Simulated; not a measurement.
**Geometry relaxation, with input and output: Zr$_{7}$CO$_{16}$ (part 1 of 4)**

The run: geometry relaxation of Zr$_{7}$CO$_{16}$ (defect cell, 24 atoms in the cell). Method and program: DFT PBEsol, scalar-relativistic, plane waves, PAW, no spin polarisation.

The structure derives from a Materials Project entry. It belongs to a series of runs on one base structure; here: C_Zr, charge +0, atoms relaxed at the host's cell. Figures and captions count atoms from 1; the log counts them from 0 in places.

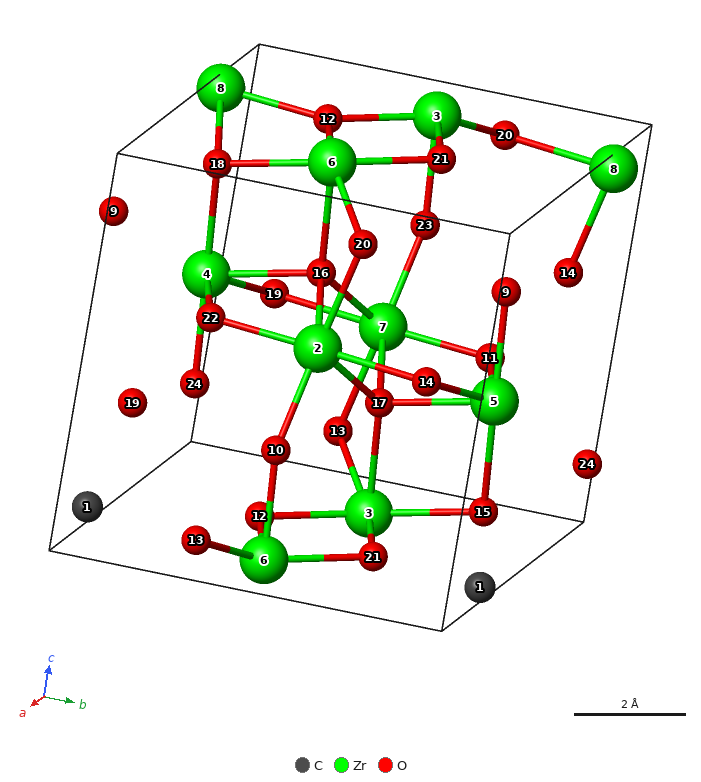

*The starting structure (ball-and-stick view of the cell of the calculation, seen slightly off an axis; atoms are numbered from 1 in the order of the input).*

Summary:

- outcome: converged
- electrons treated: 184
- free energy: −38156.3005 eV
- Fermi energy: 11.253 eV
- gap on the k-point mesh: 3.77 eV
- final volume: 279.06 Å³
- largest force (length of the vector) at the end: 0.015 eV/Å
- hardware: 8 threads of Arm Neoverse V1, 112 GiB of memory available, shared host
- wall time: 66 s (CPU time 8.3 min)
- peak memory: 0.94 GiB

Input:
```yaml
crystal:
  lattice:
    - [4.2511902076, 0.0, 5.2149596092]
    - [-5.128211332, 5.2112573427, 0.0073772858]
    - [-5.128211332, -5.2112573427, 0.0073772858]
  atoms:
    - { symbol: C, position: [0.7906128987, 0.0122793735, 0.0555228828] }
    - { symbol: Zr, position: [0.7906128987, 0.5122793735, 0.5555228828] }
    - { symbol: Zr, position: [0.2906128987, 0.5555228828, 0.0122793735] }
    - { symbol: Zr, position: [0.2906128987, 0.0555228828, 0.5122793735] }
    - { symbol: Zr, position: [0.7093871013, 0.9444771172, 0.4877206265] }
    - { symbol: Zr, position: [0.7093871013, 0.4444771172, 0.9877206265] }
    - { symbol: Zr, position: [0.2093871013, 0.4877206265, 0.4444771172] }
    - { symbol: Zr, position: [0.2093871013, 0.9877206265, 0.9444771172] }
    - { symbol: O, position: [0.8412523192, 0.9673298513, 0.8038961587] }
    - { symbol: O, position: [0.8412523192, 0.4673298513, 0.3038961587] }
    - { symbol: O, position: [0.3412523192, 0.8038961587, 0.4673298513] }
    - { symbol: O, position: [0.3412523192, 0.3038961587, 0.9673298513] }
    - { symbol: O, position: [0.0203441721, 0.3633429381, 0.1056158405] }
    - { symbol: O, position: [0.0203441721, 0.8633429381, 0.6056158405] }
    - { symbol: O, position: [0.4796558279, 0.8943841595, 0.1366570619] }
    - { symbol: O, position: [0.4796558279, 0.3943841595, 0.6366570619] }
    - { symbol: O, position: [0.5203441721, 0.6056158405, 0.3633429381] }
    - { symbol: O, position: [0.5203441721, 0.1056158405, 0.8633429381] }
    - { symbol: O, position: [0.9796558279, 0.1366570619, 0.3943841595] }
    - { symbol: O, position: [0.9796558279, 0.6366570619, 0.8943841595] }
    - { symbol: O, position: [0.6587476808, 0.6961038413, 0.0326701487] }
    - { symbol: O, position: [0.6587476808, 0.1961038413, 0.5326701487] }
    - { symbol: O, position: [0.1587476808, 0.5326701487, 0.6961038413] }
    - { symbol: O, position: [0.1587476808, 0.0326701487, 0.1961038413] }
  host:
    lattice:
      - [5.128211332, 0.0, -0.0073772858]
      - [0.0, 5.2112573427, 0.0]
      - [-0.8770211244, 0.0, 5.222336895]
    atoms:
      - { symbol: Zr, position: [0.7228106425, 0.9567564907, 0.7906128987] }
      - { symbol: Zr, position: [0.7228106425, 0.5432435093, 0.2906128987] }
      - { symbol: Zr, position: [0.2771893575, 0.4567564907, 0.7093871013] }
      - { symbol: Zr, position: [0.2771893575, 0.0432435093, 0.2093871013] }
      - { symbol: O, position: [0.0700263092, 0.1634336926, 0.8412523192] }
      - { symbol: O, position: [0.0700263092, 0.3365663074, 0.3412523192] }
      - { symbol: O, position: [0.5513853935, 0.2577270975, 0.0203441721] }
      - { symbol: O, position: [0.4486146065, 0.7577270975, 0.4796558279] }
      - { symbol: O, position: [0.5513853935, 0.2422729025, 0.5203441721] }
      - { symbol: O, position: [0.4486146065, 0.7422729025, 0.9796558279] }
      - { symbol: O, position: [0.9299736908, 0.6634336926, 0.6587476808] }
      - { symbol: O, position: [0.9299736908, 0.8365663074, 0.1587476808] }
basis:
  ecutwfc: 420
  xc_grid: 2
kpoints:
  mp_grid: { grid: [2, 2, 2], shift: [0.5, 0.5, 0.5] }
hamiltonian:
  xc: pbesol
scf:
  occupations: { method: gaussian, width: 0.02 }
output:
  forces: true
  stress: false
  eigenvalues: true
  charged_corrections: { defect_position: [0.7906129, 0.01227937, 0.05552288] }
  write_density: true
  write_potential: true
  elf: true
  volumetric_format: npy
relax:
  adjacent_minimum: "off"
  f_tol: 0.03
  max_steps: 40
```

Launched with:
```bash
dft run input.yaml --threads 8 --pin off --max-ram 16384MiB --backend cpu --events-out ev --progress --plain --runs-dir out
```

Output:
```
Engine: dft, aarch64-unknown-linux-gnu
Pseudopotentials: kind: paw
Pseudopotential: C, paw, valence charge 4, recommended cutoff 420 eV (normal), C.paw
Pseudopotential: Zr, paw, valence charge 12, recommended cutoff 420 eV (normal), Zr.paw
Pseudopotential: O, paw, valence charge 6, recommended cutoff 420 eV (normal), O.paw
Functional definition: PBEsol
  exchange = pbesol_x
  correlation = pbesol_c
Crystal: 24 atoms, lattice volume = 279.061 Å³
Basis set: ecut = 420 eV, 5467 PW (Γ), exchange–correlation on 90×100×100 points (8 copies of the dense FFT grid, shifted against one another)
Bands: 116, of which v1, the nominal top of the filled ones, is band 92 counted from 1 (91 counted from 0)
Symmetry: 1 space group operations
Space group: P1 (ITA 1), of the structure as read, at distance tolerance 6.5e-5 Å
k-points: 4 of 8 (time reversal used)
Non-local potential: C, projectors of the file, l = 0: 2, l = 1: 2, l = 2: 1
Non-local potential: Zr, projectors of the file, l = 0: 3, l = 1: 2, l = 2: 2, l = 3: 2
Non-local potential: O, projectors of the file, l = 0: 2, l = 1: 2, l = 2: 1
PAW form: soft (Blöchl's): semilocal exchange-correlation on the pseudo side does not see the compensation charge
PAW frozen core: C, regenerated for the run's functional, and the local potential with it (the file was generated under x = pbe(κ = 0.804, μ = 0.2195149727645171), c = pbe(β = 0.06672455060314922))
PAW frozen core: Zr, regenerated for the run's functional, and the local potential with it (the file was generated under x = pbe(κ = 0.804, μ = 0.2195149727645171), c = pbe(β = 0.06672455060314922))
PAW frozen core: O, regenerated for the run's functional, and the local potential with it (the file was generated under x = pbe(κ = 0.804, μ = 0.2195149727645171), c = pbe(β = 0.06672455060314922))
PAW one-centre angular grid: C, 110 points (default); XC on 64 Gauss nodes
PAW one-centre angular grid: Zr, 590 points (default); XC on 64 Gauss nodes
PAW one-centre angular grid: O, 110 points (default); XC on 64 Gauss nodes
Initial density: superposition of atomic densities (neutral atoms: chi_scale 0, normalization atom), corrected by the library's trained network
Initial wavefunctions: pseudopotential atomic-orbital guess
Functional: x = pbesol(κ = 0.804, μ = 0.12345679012345678), c = pbesol(β = 0.046)
SCF iter   1: F=—  HF=-38145.703896 eV  |F-HF|=—  |Δ(HF+E_count)|=         —  Δρ=2.23e-2  dr2=1.47e0  ethr=1.77e-3  ⟨swp⟩=5.0  Hψ=1692  notcnv=0  defer=57
preconditioner: auto → Resta (q_TF=auto, 2.545 Å⁻¹)  ε∞=4.4  [insulator: Δε(μ)=0.151 eV  Ē_g=15.691 eV  σ=0.020 eV  W_gap=1.00  n_scr=70 (ndim 8)  ℏωp=29.0 eV  f_vac=0.030  D(μ)=0.00/eV (n_scr^D=0)  ε∞_Penn≈4.4]
SCF iter   2: F=—  HF=-38145.414500 eV  |F-HF|=—  |Δ(HF+E_count)|=   2.89e-1  Δρ=1.08e-2  dr2=2.75e-1  ethr=8.01e-4  ⟨swp⟩=2.0  Hψ=749  notcnv=0  defer=78
preconditioner: auto → LDOS  [metal: Δε(μ)=0.003 eV  Ē_g=15.761 eV  σ=0.020 eV  W_gap=0.08  n_scr=70 (ndim 8)  ℏωp=29.0 eV  f_vac=0.029  D(μ)=28.05/eV (n_scr^D=354)  β→1.0]
SCF iter   3: F=—  HF=-38145.384661 eV  |F-HF|=—  |Δ(HF+E_count)|=   2.98e-2  Δρ=3.87e-3  dr2=4.97e-2  ethr=1.49e-4  ⟨swp⟩=2.0  Hψ=593  notcnv=0  defer=78
SCF iter   4: F=—  HF=-38145.382147 eV  |F-HF|=—  |Δ(HF+E_count)|=   2.51e-3  Δρ=2.63e-3  dr2=2.19e-2  ethr=2.70e-5  ⟨swp⟩=2.2  Hψ=623  notcnv=0  defer=78
SCF iter   5: F=—  HF=-38145.380530 eV  |F-HF|=—  |Δ(HF+E_count)|=   1.62e-3  Δρ=1.67e-3  dr2=1.05e-2  ethr=1.19e-5  ⟨swp⟩=2.2  Hψ=617  notcnv=0  defer=78
SCF iter   6: F=—  HF=-38145.379763 eV  |F-HF|=—  |Δ(HF+E_count)|=   7.67e-4  Δρ=1.01e-3  dr2=4.26e-3  ethr=5.68e-6  ⟨swp⟩=1.0  Hψ=386  notcnv=0  defer=78
SCF iter   7: F=—  HF=-38145.379467 eV  |F-HF|=—  |Δ(HF+E_count)|=   2.95e-4  Δρ=6.27e-4  dr2=1.59e-3  ethr=2.32e-6  ⟨swp⟩=1.0  Hψ=386  notcnv=0  defer=78
SCF iter   8: F=—  HF=-38145.379269 eV  |F-HF|=—  |Δ(HF+E_count)|=   1.99e-4  Δρ=2.89e-4  dr2=3.23e-4  ethr=8.65e-7  ⟨swp⟩=2.5  Hψ=581  notcnv=0  defer=78
SCF iter   9: F=—  HF=-38145.379240 eV  |F-HF|=—  |Δ(HF+E_count)|=   2.82e-5  Δρ=1.23e-4  dr2=6.05e-5  ethr=1.75e-7  ⟨swp⟩=2.8  Hψ=582  notcnv=0  defer=78
SCF iter  10: F=—  HF=-38145.379237 eV  |F-HF|=—  |Δ(HF+E_count)|=   3.69e-6  Δρ=8.41e-5  dr2=2.70e-5  ethr=1.22e-8  ⟨swp⟩=17.2  Hψ=4383  notcnv=0
SCF iter  11: F=-38145.379225 eV  HF=-38145.379235 eV  |F-HF|=9.39e-6  |Δ(HF+E_count)|=   1.94e-6  Δρ=5.26e-5  dr2=1.05e-5  ethr=1.22e-8  ⟨swp⟩=10.0  Hψ=3368  notcnv=0
SCF 1 converged in 11 iterations: F = -38145.379225 eV  dr2 = 1.05e-5
  greatest PAW one-centre occupation: 0.996 electrons in one spin orbital (limit 2), on the Zr atom at site 7 (counted from 0), in its partial waves of l = 0
relax step   1: F+E_penalty+E_count = -38145.37922540 eV  Δ(F+E_penalty+E_count) = +0.000e0 eV  max|allowed force component| = 1.806e0 eV/Å  Δτ_max = 0.0000 Å  (11 SCF iters, dr2 threshold 2.25e-5 eV, accepted)
Initial density: handed on by an earlier stage of this run
Initial wavefunctions: those handed on with the density
iter 1 solved again at ethr=3.76e-4 eV; its pass at ethr=3.10e-3 eV (dr2=6.92e-1 eV) is discarded
SCF iter   1: F=—  HF=-38146.279216 eV  |F-HF|=—  |Δ(HF+E_count)|=         —  Δρ=1.82e-2  dr2=6.88e-1  ethr=3.76e-4  ⟨swp⟩=1.0  Hψ=1408  notcnv=0  defer=77
preconditioner: auto → Resta (q_TF=auto, 2.545 Å⁻¹)  ε∞=4.4  [insulator: Δε(μ)=0.241 eV  Ē_g=15.811 eV  σ=0.020 eV  W_gap=1.00  n_scr=70 (ndim 8)  ℏωp=29.0 eV  f_vac=0.025  D(μ)=0.00/eV (n_scr^D=0)  ε∞_Penn≈4.4]
SCF iter   2: F=—  HF=-38146.224062 eV  |F-HF|=—  |Δ(HF+E_count)|=   5.52e-2  Δρ=1.68e-2  dr2=7.15e-1  ethr=3.74e-4  ⟨swp⟩=3.0  Hψ=623  notcnv=0  defer=77
SCF iter   3: F=—  HF=-38146.175553 eV  |F-HF|=—  |Δ(HF+E_count)|=   4.85e-2  Δρ=8.59e-3  dr2=1.60e-1  ethr=3.74e-4  ⟨swp⟩=2.0  Hψ=542  notcnv=0  defer=78
SCF iter   4: F=—  HF=-38146.156878 eV  |F-HF|=—  |Δ(HF+E_count)|=   1.87e-2  Δρ=3.44e-3  dr2=3.10e-2  ethr=8.69e-5  ⟨swp⟩=2.5  Hψ=528  notcnv=0  defer=78
SCF iter   5: F=—  HF=-38146.152415 eV  |F-HF|=—  |Δ(HF+E_count)|=   4.46e-3  Δρ=8.85e-4  dr2=1.58e-3  ethr=1.68e-5  ⟨swp⟩=2.2  Hψ=554  notcnv=0  defer=78
SCF iter   6: F=—  HF=-38146.152455 eV  |F-HF|=—  |Δ(HF+E_count)|=   3.93e-5  Δρ=5.29e-4  dr2=8.79e-4  ethr=8.57e-7  ⟨swp⟩=2.0  Hψ=610  notcnv=0  defer=78
SCF iter   7: F=—  HF=-38146.152404 eV  |F-HF|=—  |Δ(HF+E_count)|=   5.07e-5  Δρ=2.94e-4  dr2=2.66e-4  ethr=4.78e-7  ⟨swp⟩=2.0  Hψ=515  notcnv=0  defer=78
SCF iter   8: F=—  HF=-38146.152392 eV  |F-HF|=—  |Δ(HF+E_count)|=   1.20e-5  Δρ=1.39e-4  dr2=5.41e-5  ethr=5.43e-8  ⟨swp⟩=16.8  Hψ=4038  notcnv=0
SCF iter   9: F=-38146.152390 eV  HF=-38146.152393 eV  |F-HF|=2.63e-6  |Δ(HF+E_count)|=   9.09e-7  Δρ=5.98e-5  dr2=7.88e-6  ethr=2.94e-8  ⟨swp⟩=11.0  Hψ=3959  notcnv=0
SCF 2 converged in 9 iterations: F = -38146.152390 eV  dr2 = 7.88e-6
[... from here on the iterations of each SCF are left out, up to the last one ...]
relax step   2: F+E_penalty+E_count = -38146.15239027 eV  Δ(F+E_penalty+E_count) = -7.732e-1 eV  max|allowed force component| = 3.361e0 eV/Å  Δτ_max = 0.1316 Å  (9 SCF iters, dr2 threshold 1.00e-4 eV, accepted)
preconditioner: auto → Resta (q_TF=auto, 2.545 Å⁻¹)  ε∞=4.3  [insulator: Δε(μ)=0.390 eV  Ē_g=15.903 eV  σ=0.020 eV  W_gap=1.00  n_scr=70 (ndim 8)  ℏωp=29.0 eV  f_vac=0.026  D(μ)=0.00/eV (n_scr^D=0)  ε∞_Penn≈4.3]
SCF 3 converged in 8 iterations: F = -38147.472144 eV  dr2 = 1.98e-5
relax step   3: F+E_penalty+E_count = -38147.47214357 eV  Δ(F+E_penalty+E_count) = -1.320e0 eV  max|allowed force component| = 5.029e0 eV/Å  Δτ_max = 0.1628 Å  (8 SCF iters, dr2 threshold 1.00e-4 eV, accepted)
preconditioner: auto → Resta (q_TF=auto, 2.545 Å⁻¹)  ε∞=4.3  [insulator: Δε(μ)=0.644 eV  Ē_g=16.074 eV  σ=0.020 eV  W_gap=1.00  n_scr=70 (ndim 8)  ℏωp=29.0 eV  f_vac=0.027  D(μ)=0.00/eV (n_scr^D=0)  ε∞_Penn≈4.3]
SCF 4 converged in 8 iterations: F = -38149.370641 eV  dr2 = 7.44e-6
relax step   4: F+E_penalty+E_count = -38149.37064088 eV  Δ(F+E_penalty+E_count) = -1.898e0 eV  max|allowed force component| = 6.088e0 eV/Å  Δτ_max = 0.1962 Å  (8 SCF iters, dr2 threshold 1.00e-4 eV, accepted)
preconditioner: auto → Resta (q_TF=auto, 2.545 Å⁻¹)  ε∞=4.2  [insulator: Δε(μ)=1.115 eV  Ē_g=16.240 eV  σ=0.020 eV  W_gap=1.00  n_scr=70 (ndim 8)  ℏωp=29.0 eV  f_vac=0.028  D(μ)=0.00/eV (n_scr^D=0)  ε∞_Penn≈4.2]
SCF 5 converged in 8 iterations: F = -38151.338294 eV  dr2 = 7.16e-6
relax step   5: F+E_penalty+E_count = -38151.33829355 eV  Δ(F+E_penalty+E_count) = -1.968e0 eV  max|allowed force component| = 6.319e0 eV/Å  Δτ_max = 0.1962 Å  (8 SCF iters, dr2 threshold 1.00e-4 eV, accepted)
preconditioner: auto → Resta (q_TF=auto, 2.545 Å⁻¹)  ε∞=4.1  [insulator: Δε(μ)=1.849 eV  Ē_g=16.382 eV  σ=0.020 eV  W_gap=1.00  n_scr=70 (ndim 8)  ℏωp=29.0 eV  f_vac=0.030  D(μ)=0.00/eV (n_scr^D=0)  ε∞_Penn≈4.1]
SCF 6 converged in 7 iterations: F = -38153.341249 eV  dr2 = 1.17e-5
relax step   6: F+E_penalty+E_count = -38153.34124925 eV  Δ(F+E_penalty+E_count) = -2.003e0 eV  max|allowed force component| = 5.809e0 eV/Å  Δτ_max = 0.1988 Å  (7 SCF iters, dr2 threshold 1.00e-4 eV, accepted)
preconditioner: auto → Resta (q_TF=auto, 2.545 Å⁻¹)  ε∞=4.1  [insulator: Δε(μ)=3.493 eV  Ē_g=16.577 eV  σ=0.020 eV  W_gap=1.00  n_scr=70 (ndim 8)  ℏωp=29.0 eV  f_vac=0.033  D(μ)=0.00/eV (n_scr^D=0)  ε∞_Penn≈4.1]
SCF 7 converged in 8 iterations: F = -38155.584425 eV  dr2 = 6.85e-7
relax step   7: F+E_penalty+E_count = -38155.58442543 eV  Δ(F+E_penalty+E_count) = -2.243e0 eV  max|allowed force component| = 2.694e0 eV/Å  Δτ_max = 0.1910 Å  (8 SCF iters, dr2 threshold 1.00e-4 eV, accepted)
preconditioner: auto → Resta (q_TF=auto, 2.545 Å⁻¹)  ε∞=4.0  [insulator: Δε(μ)=3.679 eV  Ē_g=16.623 eV  σ=0.020 eV  W_gap=1.00  n_scr=70 (ndim 8)  ℏωp=29.0 eV  f_vac=0.040  D(μ)=0.00/eV (n_scr^D=0)  ε∞_Penn≈4.0]
SCF 8 converged in 6 iterations: F = -38156.052562 eV  dr2 = 2.08e-5
relax step   8: F+E_penalty+E_count = -38156.05256239 eV  Δ(F+E_penalty+E_count) = -4.681e-1 eV  max|allowed force component| = 2.257e0 eV/Å  Δτ_max = 0.1944 Å  (6 SCF iters, dr2 threshold 1.00e-4 eV, accepted)
preconditioner: auto → Resta (q_TF=auto, 2.545 Å⁻¹)  ε∞=4.0  [insulator: Δε(μ)=3.791 eV  Ē_g=16.645 eV  σ=0.020 eV  W_gap=1.00  n_scr=70 (ndim 8)  ℏωp=29.0 eV  f_vac=0.045  D(μ)=0.00/eV (n_scr^D=0)  ε∞_Penn≈4.0]
SCF 9 converged in 7 iterations: F = -38156.126670 eV  dr2 = 8.29e-6
relax step   9: F+E_penalty+E_count = -38156.12666973 eV  Δ(F+E_penalty+E_count) = -7.411e-2 eV  max|allowed force component| = 1.429e0 eV/Å  Δτ_max = 0.2000 Å  (7 SCF iters, dr2 threshold 1.00e-4 eV, accepted)
preconditioner: auto → Resta (q_TF=auto, 2.545 Å⁻¹)  ε∞=4.0  [insulator: Δε(μ)=3.762 eV  Ē_g=16.632 eV  σ=0.020 eV  W_gap=1.00  n_scr=70 (ndim 8)  ℏωp=29.0 eV  f_vac=0.040  D(μ)=0.00/eV (n_scr^D=0)  ε∞_Penn≈4.0]
SCF 10 converged in 6 iterations: F = -38156.282120 eV  dr2 = 6.62e-6
```
